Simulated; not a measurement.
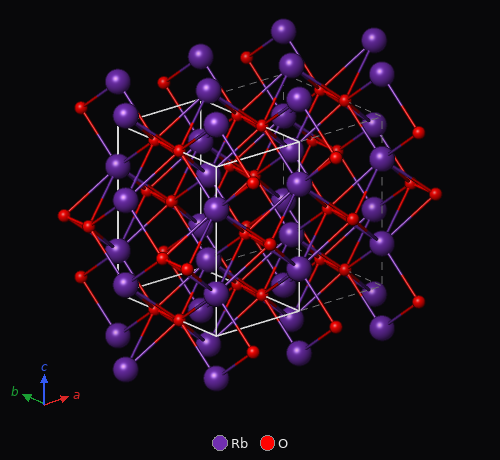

System RbO (space group Immm, No. 71); source of the atomic positions: a calculation's input that goes back to an entry of the Crystallography Open Database (an earlier step may have relaxed or displaced it).

Bonds are taken as O–O below 1.7 Å and O–Rb below 3.2 Å; no other contact counts. The graph is simplified in the usual way: terminal and isolated atoms are pruned, two-connected atoms become edges.

What kind of net remains, and which atoms are its nodes?

A binodal (6,7)-connected, three-periodic net: Rb is a 6-connected node; O is a 7-connected node, in the ratio 1:1.

Is the net interpenetrated?

It is a single net, without interpenetration.

Give the point symbol of each node (shortest cycle at each angle).

Rb: 3^2.4^9.5^4; O: 3^4.4^11.5^2.6^4.

The simplified net, drawn on the atoms' positions. Nodes are coloured by element. Short stubs are edges that leave the cut-out.

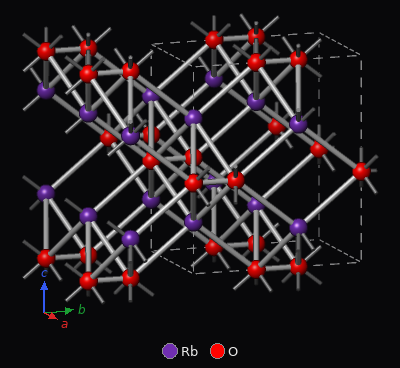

Cost: the PBEsol single point behind this (4 atoms in its input) needed 3.9 s (wall time) on 2 threads (processor not recorded). The program was a development build.
